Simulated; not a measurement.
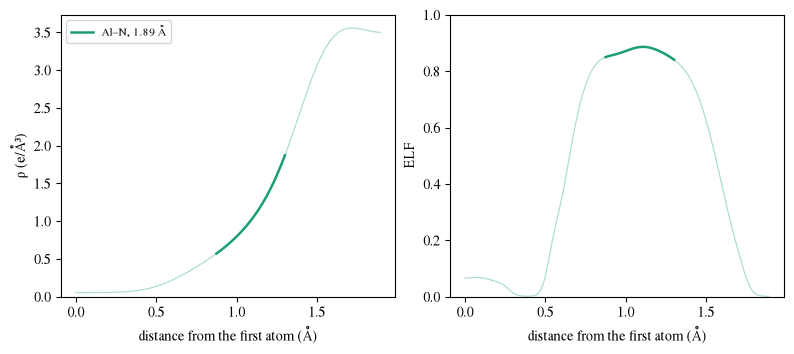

Figure 1: AlN. Valence pseudo-density and electron localisation function along straight lines between neighbouring atoms. Thin, pale parts lie inside the atomic spheres.

Space group Pmn2₁; a cell that goes back to a database of computed crystals (as listed there, or changed since), not necessarily the ambient phase; not relaxed (largest force 1.7 eV/Å); computed pressure about −6 GPa in this cell.

Theory: DFT r2SCAN, scalar-relativistic, plane waves, PAW.

The density is the valence pseudo-density of a PAW calculation; it isn't the true density close to the nuclei.

**What can be read from the curves?**

Al–N (1.89 Å): the density is about 0.69 e/Å³ at the midpoint; the ELF peaks at about 0.90 in the valence shell of N, 0.8 Å from its nucleus, and is about 0.85 at the midpoint.

The r2SCAN single point behind this (12 atoms in its input) needed 18 s of wall time on 2 threads of Intel Xeon Platinum 8259CL (Skylake/Cascade Lake), with a peak memory of 0.64 GiB. The host was shared, so the time is rough. The program was a development build.
